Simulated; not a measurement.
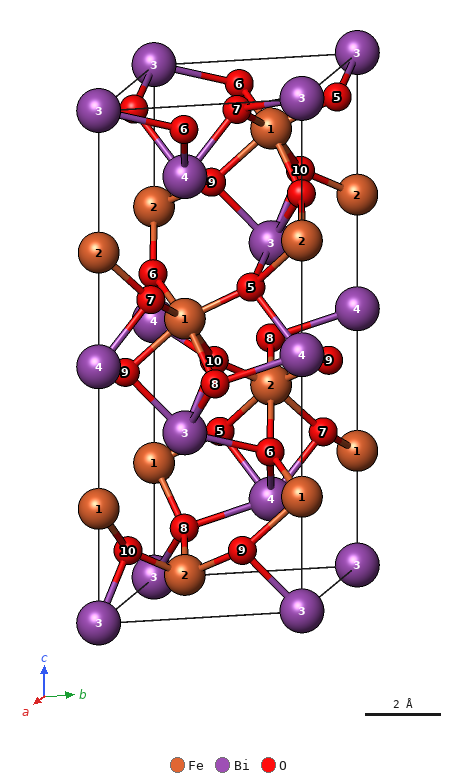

**Figure 1.** The input geometry (ball-and-stick view of the cell 3 times as large as that of the calculation, set on its symmetry axes, seen slightly off an axis; atoms are numbered from 1 in the order of the input).

## Geometry relaxation of FeBiO3 (part 1 of 3)

FeBiO3 (10 atoms in the cell), computed with DFT PBE+U, scalar-relativistic, plane waves, PAW, Ueff = 4 eV on Fe d, spin-polarised.

The structure derives from an entry of the Crystallography Open Database. Figures and captions count atoms from 1; the log counts them from 0 in places.

The input:
```yaml
crystal:
  lattice:
    - [2.8330615588, 1.6356688537, 4.7285984458]
    - [-2.8330615588, 1.6356688537, 4.7285984458]
    - [0.0, -3.2713377071, 4.7285984459]
  atoms:
    - { symbol: Fe, position: [0.2240800596, 0.2240800596, 0.2240800596], spin: 4.29 }
    - { symbol: Fe, position: [0.7240800596, 0.7240800596, 0.7240800596], spin: 4.29 }
    - { symbol: Bi, position: [0.0013506511, 0.0013506511, 0.0013506511] }
    - { symbol: Bi, position: [0.5013506511, 0.5013506511, 0.5013506511] }
    - { symbol: O, position: [0.3851652442, 0.5389908134, 0.9345132316] }
    - { symbol: O, position: [0.9345132316, 0.3851652442, 0.5389908134] }
    - { symbol: O, position: [0.5389908134, 0.9345132316, 0.3851652442] }
    - { symbol: O, position: [0.4345132316, 0.0389908134, 0.8851652442] }
    - { symbol: O, position: [0.0389908134, 0.8851652442, 0.4345132316] }
    - { symbol: O, position: [0.8851652442, 0.4345132316, 0.0389908134] }
basis:
  ecutwfc: 420
  ecutrho_ratio: 4
kpoints:
  mp_grid: { grid: [4, 4, 4] }
hamiltonian:
  xc: pbe
  hubbard:
    sites:
      - { species: Fe, l: d, u_eff: 4.0, starting_ns: start.occupation_matrices }
    ns_hold: { iters: 6 }
  pseudopotentials: { kind: paw, frozen_core: stored }
scf:
  occupations: { method: gaussian, width: 0.05 }
  lower_state_search: "off"
output:
  forces: true
  stress: true
  eigenvalues: true
  populations: true
magnetization:
  spin_polarized: true
relax:
  f_tol: 0.01
  max_steps: 40
  cell: { stress_tol: 0.1, fix: [volume] }
```

Run on 4 threads of Intel Xeon @ 2.50GHz (Skylake/Cascade Lake), 12 GiB of memory available, shared host.

Launch command:
```bash
dft run input.yaml --threads 4 --pin off --max-ram 10240MiB --backend cpu --events-out ev --progress --plain --runs-dir out
```

Output:
```
Fe: projections on atomic orbitals take those of the free atom [Ne] 3s2 3p6 3d6 4s2, of charge +0.00 (hamiltonian.pseudopotentials.projection_atoms); the dataset's partial waves leave at most 1.1e-6 of an orbital's norm unspanned inside its sphere
Bi: projections on atomic orbitals take those of the free atom [Xe 4f14] 5d10 6s2 6p3, of charge +0.00 (hamiltonian.pseudopotentials.projection_atoms); the dataset's partial waves leave at most 4.7e-5 of an orbital's norm unspanned inside its sphere
O: projections on atomic orbitals take those of the free atom [He] 2s2 2p4, of charge +0.00 (hamiltonian.pseudopotentials.projection_atoms); the dataset's partial waves leave at most 1.9e-8 of an orbital's norm unspanned inside its sphere
hamiltonian.hubbard.sites[].starting_ns: atoms 0, 1 take their starting occupation matrices from start.occupation_matrices, whose run converged (SHA-256 )
Engine: dft, x86_64-unknown-linux-gnu
Pseudopotentials: kind: paw
Pseudopotential: Fe, paw, valence charge 16, recommended cutoff 420 eV (normal), Fe.paw
Pseudopotential: Bi, paw, valence charge 15, recommended cutoff 420 eV (normal), Bi.paw
Pseudopotential: O, paw, valence charge 6, recommended cutoff 420 eV (normal), O.paw
Functional definition: PBE
  parameter kappa = 0.804
  parameter beta = 0.06672455060314922
  exchange = pbe_x(kappa = kappa, mu = beta*pi^2/3)
  correlation = pbe_c(beta = beta)
Crystal: 10 atoms, lattice volume = 131.473 Å³
Basis set: ecut = 420 eV, 2613 PW (Γ), exchange–correlation on 80×80×80 points (8 copies of the dense FFT grid, shifted against one another)
Bands: 64, of which v1, the nominal top of the filled ones, is band 49 counted from 1 (48 counted from 0)
Symmetry: 6 space group operations
Space group: R3c (ITA 161), of the structure as read, at distance tolerance 5.1e-5 Å
Magnetic group: BNS 161.69 (UNI 1299), of the structure as read, at distance tolerance 5.1e-5 Å
k-points: 13 of 64 (time reversal used)
Non-local potential: Fe, projectors of the file, l = 0: 3, l = 1: 2, l = 2: 3, l = 3: 1
Non-local potential: Bi, projectors of the file, l = 0: 2, l = 1: 2, l = 2: 2, l = 3: 2
Non-local potential: O, projectors of the file, l = 0: 2, l = 1: 2, l = 2: 1
PAW form: soft (Blöchl's): semilocal exchange-correlation on the pseudo side does not see the compensation charge
PAW one-centre angular grid: Fe, 590 points (default); XC on 64 Gauss nodes
PAW one-centre angular grid: Bi, 590 points (default); XC on 64 Gauss nodes
PAW one-centre angular grid: O, 110 points (default); XC on 64 Gauss nodes
Initial density: superposition of atomic densities (chi_scale 0.1, normalization cell, long waves kept (reshape's long-wave potential 0.01 eV rms))
Starting moments: Σ|m| = 8.58 μB on 2 of 10 sites
Initial wavefunctions: pseudopotential atomic-orbital guess
Functional: x = pbe(κ = 0.804, μ = 0.2195149727645171), c = pbe(β = 0.06672455060314922)
SCF iter   1: F=—  HF=-37152.663570 eV  |F-HF|=—  |Δ(HF+E_count)|=         —  Δρ=6.82e-2 (↑4.40e-2 ↓6.82e-2)  dr2=1.38e1  dr2_m=8.66e-1  M=9.522 μB ∫|m|=9.522 μB  β_m=0.30  ethr=3.10e-3  ⟨swp⟩=6.1  Hψ=5884  notcnv=0
preconditioner: auto → Kerker (q_TF=auto, 2.598 Å⁻¹)  [metal: Δε(μ)=0.004 eV  Ē_g=15.438 eV  σ=0.050 eV  W_gap=0.04  n_scr=44 (ndim 8)  ℏωp=29.3 eV  f_vac=0.000  D(μ)=7.55/eV (n_scr^D=64)]
spin=Collinear: Kerker preconditioning applied to the charge; magnetization (m = ρ↑ − ρ↓) channel mixes plain (no charge-response kernel on spin).
SCF iter   2: F=—  HF=-37151.920534 eV  |F-HF|=—  |Δ(HF+E_count)|=   7.43e-1  Δρ=3.93e-2 (↑3.08e-2 ↓3.93e-2)  dr2=2.87e0  dr2_m=7.86e-1  M=10.000 μB ∫|m|=10.000 μB  β_m=1.00  ethr=3.10e-3  ⟨swp⟩=2.7  Hψ=3490  notcnv=0  defer=168
preconditioner: auto → Resta (q_TF=auto, 2.598 Å⁻¹)  ε∞=4.5  [insulator: Δε(μ)=1.285 eV  Ē_g=15.693 eV  σ=0.050 eV  W_gap=1.00  n_scr=44 (ndim 8)  ℏωp=29.3 eV  f_vac=0.000  D(μ)=0.00/eV (n_scr^D=0)  ε∞_Penn≈4.5]
spin=Collinear: Resta preconditioning applied to the charge; magnetization (m = ρ↑ − ρ↓) channel mixes plain (no charge-response kernel on spin).
SCF iter   3: F=—  HF=-37151.625720 eV  |F-HF|=—  |Δ(HF+E_count)|=   2.95e-1  Δρ=1.62e-2 (↑1.62e-2 ↓1.44e-2)  dr2=9.34e-1  dr2_m=1.48e-2  M=10.000 μB ∫|m|=10.003 μB  β_m=0.30  ethr=2.93e-3  ⟨swp⟩=2.0  Hψ=2123  notcnv=0  defer=168
SCF iter   4: F=—  HF=-37151.975707 eV  |F-HF|=—  |Δ(HF+E_count)|=   3.50e-1  Δρ=1.21e-2 (↑6.77e-3 ↓1.21e-2)  dr2=2.49e-1  dr2_m=2.12e-2  M=10.000 μB ∫|m|=10.003 μB  β_m=0.30  ethr=9.53e-4  ⟨swp⟩=2.6  Hψ=2627  notcnv=0  defer=167
SCF iter   5: F=—  HF=-37152.138909 eV  |F-HF|=—  |Δ(HF+E_count)|=   1.63e-1  Δρ=6.60e-3 (↑3.77e-3 ↓6.60e-3)  dr2=1.03e-1  dr2_m=7.13e-3  M=10.000 μB ∫|m|=10.006 μB  β_m=1.00  ethr=2.55e-4  ⟨swp⟩=3.2  Hψ=3246  notcnv=0  defer=167
SCF iter   6: F=—  HF=-37152.179621 eV  |F-HF|=—  |Δ(HF+E_count)|=   4.07e-2  Δρ=2.56e-3 (↑2.56e-3 ↓1.48e-3)  dr2=1.71e-2  dr2_m=9.35e-4  M=10.000 μB ∫|m|=10.008 μB  β_m=0.30  ethr=1.05e-4  ⟨swp⟩=2.2  Hψ=2196  notcnv=0  defer=159
SCF iter   7: F=—  HF=-37152.220138 eV  |F-HF|=—  |Δ(HF+E_count)|=   4.05e-2  Δρ=2.46e-3 (↑1.04e-3 ↓2.46e-3)  dr2=4.49e-3  dr2_m=2.63e-3  M=10.000 μB ∫|m|=10.008 μB  β_m=0.30  ethr=1.74e-5  ⟨swp⟩=2.0  Hψ=2621  notcnv=0  defer=159
Mixer restart at iter 7: flushing history
SCF iter   8: F=—  HF=-37152.239423 eV  |F-HF|=—  |Δ(HF+E_count)|=         —  Δρ=8.70e-4 (↑8.70e-4 ↓8.43e-4)  dr2=1.48e-4  dr2_m=8.31e-4  M=10.000 μB ∫|m|=10.009 μB  β_m=1.00  ethr=4.58e-6  ⟨swp⟩=2.0  Hψ=3097  notcnv=0  defer=159
SCF iter   9: F=—  HF=-37152.250030 eV  |F-HF|=—  |Δ(HF+E_count)|=   1.06e-2  Δρ=3.37e-4 (↑3.04e-4 ↓3.37e-4)  dr2=2.54e-4  dr2_m=5.31e-5  M=10.000 μB ∫|m|=10.010 μB  β_m=0.30  ethr=1.51e-7  ⟨swp⟩=2.0  Hψ=2779  notcnv=0  defer=159
SCF iter  10: F=—  HF=-37152.254336 eV  |F-HF|=—  |Δ(HF+E_count)|=   4.31e-3  Δρ=2.70e-4 (↑2.70e-4 ↓1.71e-4)  dr2=8.30e-5  dr2_m=3.59e-5  M=10.000 μB ∫|m|=10.011 μB  β_m=1.00  ethr=1.51e-7  ⟨swp⟩=2.1  Hψ=2749  notcnv=0  defer=159
SCF iter  11: F=—  HF=-37152.256378 eV  |F-HF|=—  |Δ(HF+E_count)|=   2.04e-3  Δρ=1.76e-4 (↑7.53e-5 ↓1.76e-4)  dr2=5.39e-5  dr2_m=7.77e-6  M=10.000 μB ∫|m|=10.012 μB  β_m=0.30  ethr=8.47e-8  ⟨swp⟩=2.0  Hψ=2842  notcnv=0  defer=159
Mixer restart at iter 11: flushing history
spin-set hold released at iteration 11 (settled: charge residual and site-moment steps within their bounds): the magnetisation degrees of freedom join the quasi-Newton model from the next iteration; the mixer history was flushed
SCF iter  12: F=—  HF=-37152.257510 eV  |F-HF|=—  |Δ(HF+E_count)|=   1.13e-3  Δρ=1.09e-4 (↑5.80e-5 ↓1.09e-4)  dr2=1.22e-5  dr2_m=6.31e-6  M=10.000 μB ∫|m|=10.012 μB  β_m=0.65  ethr=5.50e-8  ⟨swp⟩=2.0  Hψ=2775  notcnv=0  defer=159
SCF iter  13: F=—  HF=-37152.258662 eV  |F-HF|=—  |Δ(HF+E_count)|=   1.15e-3  Δρ=2.27e-4 (↑9.43e-5 ↓2.27e-4)  dr2=1.14e-4  dr2_m=8.15e-6  M=10.000 μB ∫|m|=10.012 μB  β_m=0.51  ethr=1.24e-8  ⟨swp⟩=2.5  Hψ=3155  notcnv=0  defer=159
SCF iter  14: F=—  HF=-37152.258642 eV  |F-HF|=—  |Δ(HF+E_count)|=   2.03e-5  Δρ=3.64e-5 (↑3.23e-5 ↓3.64e-5)  dr2=8.70e-7  dr2_m=1.26e-6  M=10.000 μB ∫|m|=10.012 μB  β_m=0.72  ethr=1.24e-8  ⟨swp⟩=2.0  Hψ=2779  notcnv=0  defer=159
SCF iter  15: F=—  HF=-37152.258643 eV  |F-HF|=—  |Δ(HF+E_count)|=   8.67e-7  Δρ=1.32e-5 (↑1.32e-5 ↓1.21e-5)  dr2=9.37e-8  dr2_m=1.54e-7  M=10.000 μB ∫|m|=10.012 μB  β_m=0.86  ethr=1.02e-10  ⟨swp⟩=10.1  Hψ=8111  notcnv=0
SCF iter  16: F=—  HF=-37152.258643 eV  |F-HF|=—  |Δ(HF+E_count)|=   1.65e-7  Δρ=1.18e-5 (↑1.38e-6 ↓1.18e-5)  dr2=1.83e-7  dr2_m=3.81e-8  M=10.000 μB ∫|m|=10.012 μB  β_m=0.93  ethr=9.56e-11  ⟨swp⟩=4.0  Hψ=5142  notcnv=0
SCF iter  17: F=-37152.258643 eV  HF=-37152.258643 eV  |F-HF|=2.95e-8  |Δ(HF+E_count)|=   5.30e-9  Δρ=3.58e-6 (↑3.58e-6 ↓2.44e-6)  dr2=2.85e-8  dr2_m=2.27e-9  M=10.000 μB ∫|m|=10.012 μB  ethr=9.56e-11  ⟨swp⟩=2.0  Hψ=4579  notcnv=0
SCF 1 converged in 17 iterations: F = -37152.258643 eV  dr2 = 2.85e-8
  greatest PAW one-centre occupation: 1.002 electrons in one spin orbital (limit 2), on the Fe atom at site 0 (counted from 0), in its partial waves of l = 1
relax step   1: F+E_penalty+E_count = -37152.25864317 eV  Δ(F+E_penalty+E_count) = +0.000e0 eV  max|allowed force component| = 1.489e-1 eV/Å  Δτ_max = 0.0000 Å  P = -0.769 GPa  Ω = 131.473 Å³  fix = [volume]  reactions: volume -0.769 GPa  (17 SCF iters, dr2 threshold 1.00e-7 eV, accepted)
Basis set: ecut = 420 eV, 2601 PW (Γ), exchange–correlation on 80×80×80 points (8 copies of the dense FFT grid, shifted against one another)
Initial density: handed on by an earlier stage of this run
Starting moments: Σ|m| = 8.58 μB on 2 of 10 sites; this step starts from the density that it was given
Initial wavefunctions: those handed on with the density
iter 1 solved again at ethr=2.41e-6 eV; its pass at ethr=3.10e-3 eV (dr2=2.37e-3 eV) is discarded
SCF iter   1: F=—  HF=-37152.261718 eV  |F-HF|=—  |Δ(HF+E_count)|=         —  Δρ=1.11e-3 (↑9.32e-4 ↓1.11e-3)  dr2=2.39e-3  dr2_m=3.48e-4  M=10.000 μB ∫|m|=10.012 μB  β_m=0.30  ethr=2.41e-6  ⟨swp⟩=2.2  Hψ=8503  notcnv=0
preconditioner: auto → Resta (q_TF=auto, 2.598 Å⁻¹)  ε∞=4.5  [insulator: Δε(μ)=1.371 eV  Ē_g=15.655 eV  σ=0.050 eV  W_gap=1.00  n_scr=44 (ndim 8)  ℏωp=29.3 eV  f_vac=0.011  D(μ)=0.00/eV (n_scr^D=0)  ε∞_Penn≈4.5]
spin=Collinear: Resta preconditioning applied to the charge; magnetization (m = ρ↑ − ρ↓) channel mixes plain (no charge-response kernel on spin).
SCF iter   2: F=—  HF=-37152.261622 eV  |F-HF|=—  |Δ(HF+E_count)|=   9.59e-5  Δρ=7.82e-4 (↑6.56e-4 ↓7.82e-4)  dr2=1.05e-3  dr2_m=1.85e-4  M=10.000 μB ∫|m|=10.012 μB  β_m=0.58  ethr=2.41e-6  ⟨swp⟩=1.0  Hψ=1664  notcnv=0
SCF iter   3: F=—  HF=-37152.261764 eV  |F-HF|=—  |Δ(HF+E_count)|=   1.42e-4  Δρ=3.77e-4 (↑2.28e-4 ↓3.77e-4)  dr2=3.31e-4  dr2_m=1.82e-5  M=10.000 μB ∫|m|=10.012 μB  β_m=0.49  ethr=1.07e-6  ⟨swp⟩=2.0  Hψ=2590  notcnv=0
SCF iter   4: F=—  HF=-37152.261727 eV  |F-HF|=—  |Δ(HF+E_count)|=   3.76e-5  Δρ=1.03e-4 (↑7.08e-5 ↓1.03e-4)  dr2=2.55e-5  dr2_m=2.75e-6  M=10.000 μB ∫|m|=10.012 μB  β_m=0.68  ethr=3.37e-7  ⟨swp⟩=2.1  Hψ=2576  notcnv=0
SCF iter   5: F=—  HF=-37152.261731 eV  |F-HF|=—  |Δ(HF+E_count)|=   4.49e-6  Δρ=1.87e-5 (↑1.78e-5 ↓1.87e-5)  dr2=1.24e-6  dr2_m=3.80e-8  M=10.000 μB ∫|m|=10.012 μB  β_m=0.70  ethr=2.60e-8  ⟨swp⟩=2.0  Hψ=2300  notcnv=0
SCF iter   6: F=—  HF=-37152.261731 eV  |F-HF|=—  |Δ(HF+E_count)|=   4.16e-7  Δρ=6.77e-6 (↑6.77e-6 ↓6.72e-6)  dr2=1.74e-7  dr2_m=6.39e-9  M=10.000 μB ∫|m|=10.012 μB  β_m=0.72  ethr=1.27e-9  ⟨swp⟩=2.0  Hψ=2708  notcnv=0
SCF iter   7: F=—  HF=-37152.261732 eV  |F-HF|=—  |Δ(HF+E_count)|=   7.52e-8  Δρ=2.26e-6 (↑1.99e-6 ↓2.26e-6)  dr2=1.79e-8  dr2_m=6.38e-10  M=10.000 μB ∫|m|=10.012 μB  β_m=0.72  ethr=1.78e-10  ⟨swp⟩=1.6  Hψ=4414  notcnv=0
Mixer restart at iter 7: flushing history
SCF iter   8: F=—  HF=-37152.261732 eV  |F-HF|=—  |Δ(HF+E_count)|=         —  Δρ=2.34e-6 (↑2.04e-6 ↓2.34e-6)  dr2=1.86e-8  dr2_m=6.70e-10  M=10.000 μB ∫|m|=10.012 μB  β_m=0.72  ethr=1.83e-11  ⟨swp⟩=1.0  Hψ=1664  notcnv=0
SCF iter   9: F=-37152.261738 eV  HF=-37152.261737 eV  |F-HF|=7.36e-7  |Δ(HF+E_count)|=   5.13e-6  Δρ=1.47e-5 (↑1.08e-6 ↓1.47e-5)  dr2=2.42e-7  dr2_m=6.63e-8  M=10.000 μB ∫|m|=10.012 μB  ethr=1.83e-11  ⟨swp⟩=2.2  Hψ=3048  notcnv=0
SCF 2 converged in 9 iterations: F = -37152.261738 eV  dr2 = 2.42e-7
[... from here on the iterations of each SCF are left out, up to the last one ...]
relax step   2: F+E_penalty+E_count = -37152.26173772 eV  Δ(F+E_penalty+E_count) = -3.095e-3 eV  max|allowed force component| = 1.036e-1 eV/Å  Δτ_max = 0.0202 Å  P = -0.054 GPa  Ω = 131.473 Å³  energy of the carried Pulay correction = +1.565e-16 eV  fix = [volume]  reactions: volume -0.054 GPa  (9 SCF iters, dr2 threshold 1.00e-6 eV, accepted)
Basis set: ecut = 420 eV, 2607 PW (Γ), exchange–correlation on 80×80×80 points (8 copies of the dense FFT grid, shifted against one another)
preconditioner: auto → Resta (q_TF=auto, 2.598 Å⁻¹)  ε∞=4.5  [insulator: Δε(μ)=1.363 eV  Ē_g=15.642 eV  σ=0.050 eV  W_gap=1.00  n_scr=44 (ndim 8)  ℏωp=29.3 eV  f_vac=0.009  D(μ)=0.00/eV (n_scr^D=0)  ε∞_Penn≈4.5]
spin=Collinear: Resta preconditioning applied to the charge; magnetization (m = ρ↑ − ρ↓) channel mixes plain (no charge-response kernel on spin).
SCF 3 converged in 9 iterations: F = -37152.262738 eV  dr2 = 1.58e-8
relax step   3: F+E_penalty+E_count = -37152.26273767 eV  Δ(F+E_penalty+E_count) = -9.999e-4 eV  max|allowed force component| = 7.427e-2 eV/Å  Δτ_max = 0.0036 Å  P = -0.165 GPa  Ω = 131.473 Å³  energy of the carried Pulay correction = +1.565e-16 eV  fix = [volume]  reactions: volume -0.165 GPa  (9 SCF iters, dr2 threshold 6.71e-7 eV, accepted)
preconditioner: auto → Resta (q_TF=auto, 2.598 Å⁻¹)  ε∞=4.5  [insulator: Δε(μ)=1.373 eV  Ē_g=15.645 eV  σ=0.050 eV  W_gap=1.00  n_scr=44 (ndim 8)  ℏωp=29.3 eV  f_vac=0.009  D(μ)=0.00/eV (n_scr^D=0)  ε∞_Penn≈4.5]
spin=Collinear: Resta preconditioning applied to the charge; magnetization (m = ρ↑ − ρ↓) channel mixes plain (no charge-response kernel on spin).
SCF 4 converged in 12 iterations: F = -37152.263761 eV  dr2 = 1.47e-8
relax step   4: F+E_penalty+E_count = -37152.26376098 eV  Δ(F+E_penalty+E_count) = -1.023e-3 eV  max|allowed force component| = 3.159e-2 eV/Å  Δτ_max = 0.0053 Å  P = -0.101 GPa  Ω = 131.473 Å³  energy of the carried Pulay correction = +1.565e-16 eV  fix = [volume]  reactions: volume -0.101 GPa  (12 SCF iters, dr2 threshold 3.45e-7 eV, accepted)
preconditioner: auto → Resta (q_TF=auto, 2.598 Å⁻¹)  ε∞=4.5  [insulator: Δε(μ)=1.389 eV  Ē_g=15.654 eV  σ=0.050 eV  W_gap=1.00  n_scr=44 (ndim 8)  ℏωp=29.3 eV  f_vac=0.009  D(μ)=0.00/eV (n_scr^D=0)  ε∞_Penn≈4.5]
spin=Collinear: Resta preconditioning applied to the charge; magnetization (m = ρ↑ − ρ↓) channel mixes plain (no charge-response kernel on spin).
SCF 5 converged in 12 iterations: F = -37152.264212 eV  dr2 = 1.96e-9
relax step   5: F+E_penalty+E_count = -37152.26421241 eV  Δ(F+E_penalty+E_count) = -4.514e-4 eV  max|allowed force component| = 5.968e-3 eV/Å  Δτ_max = 0.0048 Å  P = +0.133 GPa  Ω = 131.473 Å³  energy of the carried Pulay correction = +1.565e-16 eV  fix = [volume]  reactions: volume +0.133 GPa  (12 SCF iters, dr2 threshold 6.24e-8 eV, accepted)
Initial wavefunctions: pseudopotential atomic-orbital guess (no wavefunctions were taken with the density)
iter 1 solved again at ethr=4.86e-8 eV; its pass at ethr=3.10e-3 eV (dr2=4.76e-5 eV) is discarded
SCF iter   1: F=—  HF=-37152.264364 eV  |F-HF|=—  |Δ(HF+E_count)|=         —  Δρ=8.98e-5 (↑8.98e-5 ↓4.33e-5)  dr2=5.81e-7  dr2_m=7.98e-7  M=10.000 μB ∫|m|=10.013 μB  β_m=0.30  ethr=4.86e-8  ⟨swp⟩=4.1  Hψ=11427  notcnv=0
preconditioner: auto → Resta (q_TF=auto, 2.598 Å⁻¹)  ε∞=4.5  [insulator: Δε(μ)=1.386 eV  Ē_g=15.652 eV  σ=0.050 eV  W_gap=1.00  n_scr=44 (ndim 8)  ℏωp=29.3 eV  f_vac=0.010  D(μ)=0.00/eV (n_scr^D=0)  ε∞_Penn≈4.5]
spin=Collinear: Resta preconditioning applied to the charge; magnetization (m = ρ↑ − ρ↓) channel mixes plain (no charge-response kernel on spin).
SCF iter   2: F=—  HF=-37152.264528 eV  |F-HF|=—  |Δ(HF+E_count)|=   1.64e-4  Δρ=6.31e-5 (↑6.31e-5 ↓3.06e-5)  dr2=2.84e-7  dr2_m=3.91e-7  M=10.000 μB ∫|m|=10.013 μB  β_m=0.65  ethr=5.92e-10  ⟨swp⟩=2.2  Hψ=2818  notcnv=0
SCF iter   3: F=—  HF=-37152.264688 eV  |F-HF|=—  |Δ(HF+E_count)|=   1.60e-4  Δρ=3.31e-6 (↑1.72e-6 ↓3.31e-6)  dr2=2.33e-8  dr2_m=1.32e-9  M=10.000 μB ∫|m|=10.013 μB  β_m=0.52  ethr=2.90e-10  ⟨swp⟩=2.0  Hψ=2410  notcnv=0
SCF iter   4: F=—  HF=-37152.264688 eV  |F-HF|=—  |Δ(HF+E_count)|=   2.79e-8  Δρ=7.20e-7 (↑4.50e-7 ↓7.20e-7)  dr2=9.27e-10  dr2_m=6.04e-11  M=10.000 μB ∫|m|=10.013 μB  β_m=0.48  ethr=2.38e-11  ⟨swp⟩=2.4  Hψ=2567  notcnv=0
SCF iter   5: F=—  HF=-37152.264688 eV  |F-HF|=—  |Δ(HF+E_count)|=   2.58e-9  Δρ=2.75e-7 (↑1.94e-7 ↓2.75e-7)  dr2=9.17e-11  dr2_m=1.37e-11  M=10.000 μB ∫|m|=10.013 μB  β_m=0.74  ethr=1.00e-12  ⟨swp⟩=2.5  Hψ=2633  notcnv=0
SCF iter   6: F=—  HF=-37152.264688 eV  |F-HF|=—  |Δ(HF+E_count)|=  7.64e-10  Δρ=3.97e-8 (↑3.97e-8 ↓3.97e-8)  dr2=5.44e-12  dr2_m=2.22e-13  M=10.000 μB ∫|m|=10.013 μB  β_m=0.74  ethr=1.00e-12  ⟨swp⟩=1.5  Hψ=1904  notcnv=0
SCF iter   7: F=—  HF=-37152.264688 eV  |F-HF|=—  |Δ(HF+E_count)|=  7.28e-12  Δρ=1.95e-8 (↑1.27e-8 ↓1.95e-8)  dr2=1.18e-12  dr2_m=7.28e-14  M=10.000 μB ∫|m|=10.013 μB  β_m=0.74  ethr=1.00e-12  ⟨swp⟩=1.7  Hψ=3600  notcnv=0
Mixer restart at iter 7: flushing history
SCF iter   8: F=—  HF=-37152.264688 eV  |F-HF|=—  |Δ(HF+E_count)|=         —  Δρ=2.23e-8 (↑1.35e-8 ↓2.23e-8)  dr2=1.37e-12  dr2_m=9.40e-14  M=10.000 μB ∫|m|=10.013 μB  β_m=0.74  ethr=1.00e-12  ⟨swp⟩=1.0  Hψ=1664  notcnv=0
SCF iter   9: F=-37152.264688 eV  HF=-37152.264688 eV  |F-HF|=1.38e-10  |Δ(HF+E_count)|=  8.80e-10  Δρ=2.35e-7 (↑1.19e-8 ↓2.35e-7)  dr2=5.13e-11  dr2_m=1.77e-11  M=10.000 μB ∫|m|=10.013 μB  ethr=1.00e-12  ⟨swp⟩=2.1  Hψ=3045  notcnv=0
SCF 6 converged in 9 iterations: F = -37152.264688 eV  dr2 = 5.13e-11
relax step   6: F+E_penalty+E_count = -37152.26468842 eV  Δ(F+E_penalty+E_count) = -4.760e-4 eV  max|allowed force component| = 5.994e-3 eV/Å  Δτ_max = 0.0000 Å  P = +0.136 GPa  Ω = 131.473 Å³  fix = [volume]  reactions: volume +0.136 GPa  stress off target by 1.95e-2 GPa on what of the cell is left free  SCF on the basis re-selected at this cell (its energy is not comparable with the rows above)  (9 SCF iters)
```
